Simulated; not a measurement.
Cell and atoms:

```xyz
8
Lattice="2.5153 0.0000 0.0000 0.0000 6.0451 0.0000 0.0000 0.0000 4.3398" Properties=species:S:1:pos:R:3 pbc="T T T"
B     1.2577    3.0225    0.0388
N     0.0000    3.0225    0.7602
B     1.2577    0.0000    2.2087
N     0.0000    0.0000    2.9301
B     0.0000    3.0225    2.2087
N     1.2577    3.0225    2.9301
B     0.0000    0.0000    0.0388
N     1.2577    0.0000    0.7602
```

Summarise the structure in words.

The formula is BN. The symmetry is that of Fmm2 (No. 42), on a face-centred orthorhombic lattice. The cell comprises 4 formula units: 4 B, 4 N. The B atoms are each bonded to three N in a trigonal planar arrangement at 1.45 Å. N bonds to three B in a trigonal planar arrangement at 1.45 Å. The contacts within bonding distance build BN layers parallel to (010).

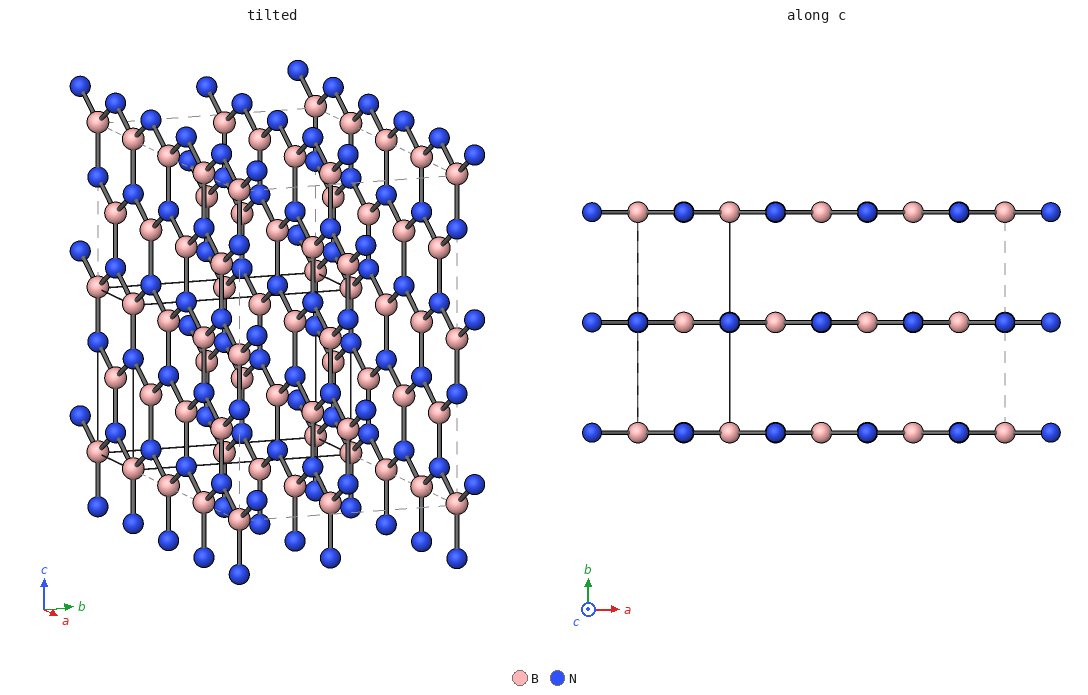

Ball-and-stick drawing of the structure, looking slightly off an axis and along the c axis. 4×1×2 cells are drawn; the solid outline is the conventional unit cell. Some atoms of the next cells are drawn as well.

Starting structure: a structure listed in the Materials Project. The atoms were relaxed in a fixed cell with DFT PBEsol+D3(BJ), scalar-relativistic, plane waves, PAW.

Timing: the PBEsol+D3(BJ) relaxation behind this (2 atoms in its input) took 65 s of wall time on one thread of Arm Neoverse V1, with a peak memory of 0.47 GiB. The command was `dft run input.yaml --threads 1 --pin off --max-ram 2560MiB --backend cpu --events-out ev --progress --plain --runs-dir out`. The host was shared, and the program was a development build.
